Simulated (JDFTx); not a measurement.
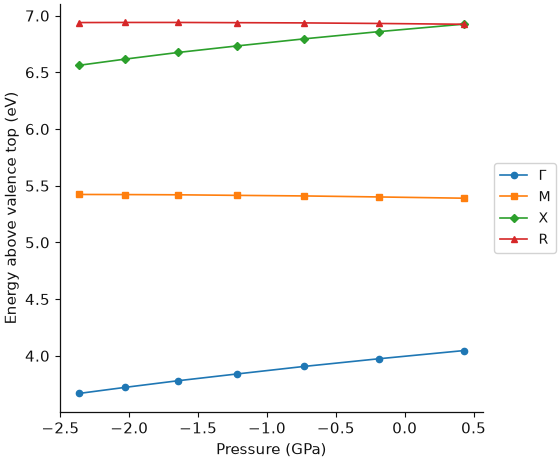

Lowest conduction level at each named k point, counted from the valence-band top at M.

System: CsCl-type NaCl, space group Pm-3m, 2 atoms in the cell. The cell is scaled uniformly. Level of theory: PBEsol, PseudoDojo-SR-PBEsol-0.4.1-standard with smoothed tails, no spin polarisation, no spin-orbit coupling, 8×8×8 k mesh, 1197 eV cutoff, Fermi-Dirac smearing of 0.05 eV; code JDFTx 1.7.0 (patched build).

Q: How does each level move from −2.4 GPa to 0.4 GPa?

A: Γ rises by 0.38 eV, M falls by 0.03 eV, X rises by 0.37 eV and R stays within 0.02 eV.

Q: What are the pressure coefficients?

A: Straight lines through the points have slopes of +135 at Γ, −12 at M, +130 at X and −5 at R (meV per GPa).

Q: Which of these conduction levels is lowest, and does that change?

A: The lowest is the one at Γ, over the whole range, so among these points the gap stays indirect.

The values:
| pressure | Γ (eV) | M (eV) | X (eV) | R (eV) | volume (Å³/atom) |
| --- | --- | --- | --- | --- | --- |
| −2.4 GPa | 3.67 | 5.42 | 6.56 | 6.94 | 22.77 |
| −2.0 GPa | 3.72 | 5.42 | 6.62 | 6.94 | 22.34 |
| −1.6 GPa | 3.78 | 5.42 | 6.68 | 6.94 | 21.91 |
| −1.2 GPa | 3.84 | 5.41 | 6.73 | 6.94 | 21.48 |
| −0.7 GPa | 3.91 | 5.41 | 6.79 | 6.94 | 21.05 |
| −0.2 GPa | 3.97 | 5.40 | 6.86 | 6.93 | 20.62 |
| 0.4 GPa | 4.05 | 5.39 | 6.93 | 6.92 | 20.19 |

LDA, GGA and most meta-GGA functionals understate gaps. The usual form of NaCl is rocksalt.

Timing: 7 timed runs behind this (PBEsol equation of state; inputs of 2 atoms) needed 31 to 54 s of wall time each (median 36 s), on one thread of Intel Xeon 6975P-C (Granite Rapids). Launch command: `jdftx -c 1 -i NaCl.in -o NaCl.out`. The hosts were shared with other jobs, which can slow a run.
